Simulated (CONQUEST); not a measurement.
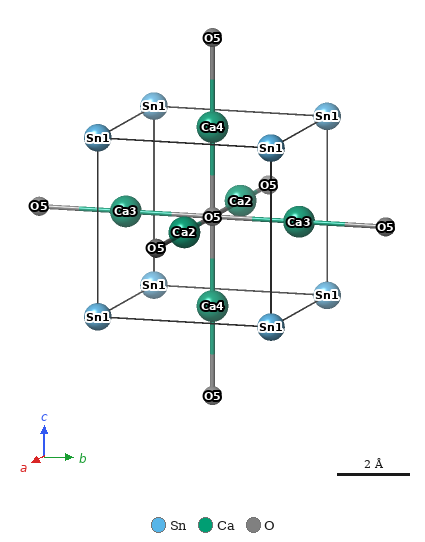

Figure 1. The structure (ball-and-stick view of the cell of the calculation, seen slightly off an axis; bonded neighbours outside the cell are drawn too; atoms are numbered from 1 in the order of the input).

## Electronic-structure run, with input and output: Ca3SnO

The run: band-structure run of Ca3SnO (Pm-3m, 5 atoms in the cell). Method and program: Kohn-Sham DFT of a periodic cell, BLYP, PseudoDojo NC PBE, no spin polarisation (CONQUEST 1.3).

The structure derives from an entry of the Crystallography Open Database. It belongs to a series of runs on one base structure; here: volume scaled by 1.15.

The input
```
IO.Title Ca3SnO
IO.Coordinates coords.dat
IO.FractionalAtomicCoords T
IO.Iprint 2
IO.Iprint_init 1
General.NumberOfSpecies 3
General.PseudopotentialType hamann
General.FunctionalType -106131
General.DifferentFunctional T
AtomMove.TypeOfRun static
AtomMove.FullStress T
Grid.GridCutoff 100
DM.SolutionMethod diagon
Diag.MPMesh F
Diag.kT 0.00367493
minE.SCTolerance 1e-6
Diag.SmearingType 1
Diag.MPOrder 2
SC.MaxIters 100
minE.SelfConsistent F
General.LoadRho T
Diag.KspaceLines T
Diag.NumKptLines 6
Diag.NumKpts 10
IO.writeDOS T
%block ChemicalSpeciesLabel
1 118.710 Sn
2 40.080 Ca
3 16.000 O
%endblock
%block Diag.KpointLines
0.000000 0.000000 0.000000
0.000000 0.500000 0.000000
0.000000 0.500000 0.000000
0.500000 0.500000 0.000000
0.500000 0.500000 0.000000
0.000000 0.000000 0.000000
0.000000 0.000000 0.000000
0.500000 0.500000 0.500000
0.500000 0.500000 0.500000
0.000000 0.500000 0.000000
0.500000 0.500000 0.000000
0.500000 0.500000 0.500000
%endblock
```

Machine: 1 thread of Intel Xeon (Sapphire Rapids), 16 GiB of memory available, shared host.

Launched with:
```bash
Conquest (self-consistent run, then this one in the same folder)
```

Output
```
Simulation cell dimensions:     9.5706 a0 x     9.5706 a0 x     9.5706 a0

      Atomic coordinates (a0)
         Atom         X         Y         Z  Species
            1    0.0000    0.0000    0.0000        1
            2    0.0000    4.7853    4.7853        2
            3    4.7853    0.0000    4.7853        2
            4    4.7853    4.7853    0.0000        2
            5    4.7853    4.7853    4.7853        3
    Using
        This calculation includes non-local pseudopotentials,
         with a maximum core radius of      9.72104605

    Job title: Ca3SnO
    Job to be run: static calculation

    Ground state search:
      Support functions represented with PAO basis
      1:1 PAO to SF mapping
      Non-spin-polarised electrons
      Solving for the K matrix using diagonalisation
      Using order  2 Methfessel-Paxton smearing

    Integration grid size:     48 x   48 x   48

    Integration grid spacing:  0.199 a0 x 0.199 a0 x 0.199 a0

    Number of species:  3
    --------------------------------------------------------
    |   #  mass (au)  Charge (e)  SF Rad (a0)  NSF  Label  |
    --------------------------------------------------------
    |   1    118.710      14.000        7.975    9  Sn     |
    |   2     40.080      10.000        9.969    5  Ca     |
    |   3     16.000       6.000        5.184    4  O      |
    --------------------------------------------------------

    LibXC version:  6. 2. 2
    Using the GGA functional Becke 88
    Using the GGA functional Lee, Yang & Parr

           radial cut-off to be used is taken to be max PAO cut-off radius for this species:    7.583710

           greatest ang. mom. for making density from PAOs:  2

           radial cut-off to be used is taken to be max PAO cut-off radius for this species:    9.721046

           greatest ang. mom. for making density from PAOs:  1

           radial cut-off to be used is taken to be max PAO cut-off radius for this species:    4.914330

           greatest ang. mom. for making density from PAOs:  1
    Minimum blocs/proc is     1728. Maximum blocs/proc is     1728
    set_atom_dens: In set_atomic_density, electrons :      50.000000000000
 matrix_size & matrix_size_padH =           28          28

    Screened ion int: energy:    -156.377000375212 Ha

          Harris-Foulkes Energy            :      -210.874208317990906 Ha
          GroundState Energy (kT --> 0)    :      -210.874303411545185 Ha
          Free Energy (E-TS)               :      -210.874335109396611 Ha
          DFT Total Energy                 :      -210.903521526998503 Ha
          Total number of electrons        :        50.000055554432414
      | Number of electrons      =        50.000056
      |* band energy as 2Tr[K.H] =       -41.940857534794191 Ha
      |  screened ion-ion energy =      -156.377000375211537 Ha
      |  Ha correction           =        -2.205601996037269 Ha
      |  XC correction           =       -10.350748411947908 Ha
      | GS Energy with kT -> 0   =      -210.874303411545185 Ha
      | Free Energy as E-TS      =      -210.874335109396611 Ha
      |* Harris-Foulkes energy   =      -210.874208317990906 Ha
      |* DFT total energy        =      -210.903521526998503 Ha
      |  estimated accuracy      =         0.029313209007597 Ha
    get_E_and_F: Change in energy during last step of electronic optimisation:  0.00000E+00

    BIBLIOGRAPHY: Please consider citing the following references in the conquest.bib file

    CONQUEST:         Bowler2002pt, Miyazaki2004, Nakata2020
    Basis:            Bowler2019
    DM:               Bowler:2006xr
    Pseudopotentials: Hamann2013, Bowler2019
    XC references from LibXC:
      C. Lee, W. Yang, and R. G. Parr.,  Phys. Rev. B 37, 785 (1988)

    Warnings written to file Conquest_warnings; please check
```

Summary

| quantity | value |
| --- | --- |
| outcome | converged |
| space group (tolerance 0.01 Å) | Pm-3m (221) |
| electrons treated | 50 |
| Fermi energy of the self-consistent step | −2.685 eV |
| gap on the band path | 0.00 eV |
| wall time | 4.2 s |
| peak memory | 0.27 GiB |

Notes

Further notes kept with the run: read_and_write: Functional in input file differs to pseudopotential but proceeding: -106131 101. Points of doubt noted for this run: potential of other functional; small atomic basis.
